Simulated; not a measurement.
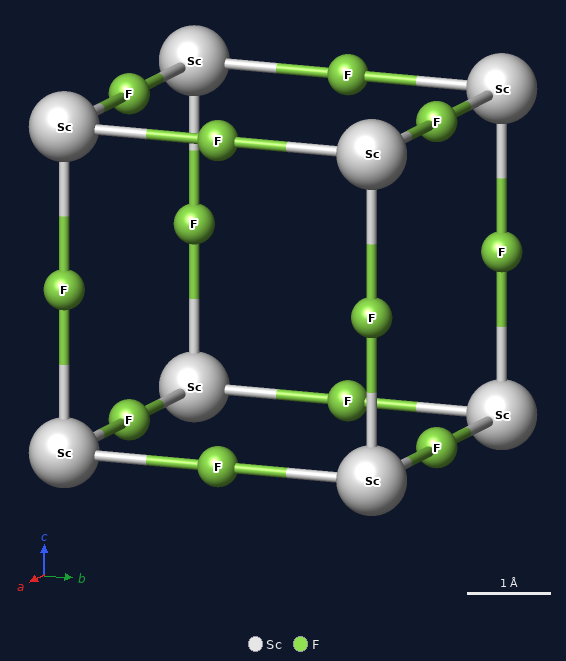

Lattice vibrations of solid ScF$_{3}$, space group Pm-3m (No. 221), at the zone centre. A ball-and-stick model of the cell of the calculation, seen slightly off an axis.

Level of theory: DFT PBE, scalar-relativistic, plane waves, PAW. (plane-wave cutoff 420 eV; k-point mesh 6 × 6 × 6; occupations fixed; no spin polarisation)

Frequencies are those without the non-analytic (LO–TO) term.

List the optical modes.

The calculation's cell holds 4 atoms, so there are 9 optical modes, in 3 levels. The optical modes span T₂u + 2T₁u. No level is unstable.

```json
{"level": "1", "symmetry": "T₂u", "frequency (cm⁻¹)": "133", "activity": "silent"}
{"level": "2", "symmetry": "T₁u", "frequency (cm⁻¹)": "195", "activity": "infrared-active"}
{"level": "3", "symmetry": "T₁u", "frequency (cm⁻¹)": "422", "activity": "infrared-active"}
```

The modes drawn as arrows (one member of each degenerate set):

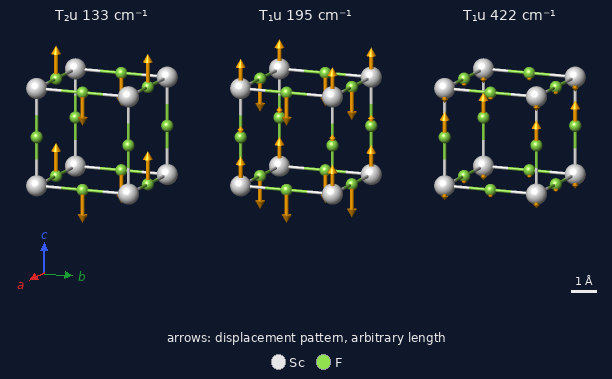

The PBE phonon run behind this took 2.2 min of wall time on one thread of AMD EPYC 7R43 (Zen 3), with a peak memory of 0.74 GiB. Launch command: `dft run input.yaml --threads 1 --pin off --max-ram 2560MiB --backend cpu --events-out ev --progress --plain --runs-dir out`. The host was shared, so the time is rough. The program was a development build.
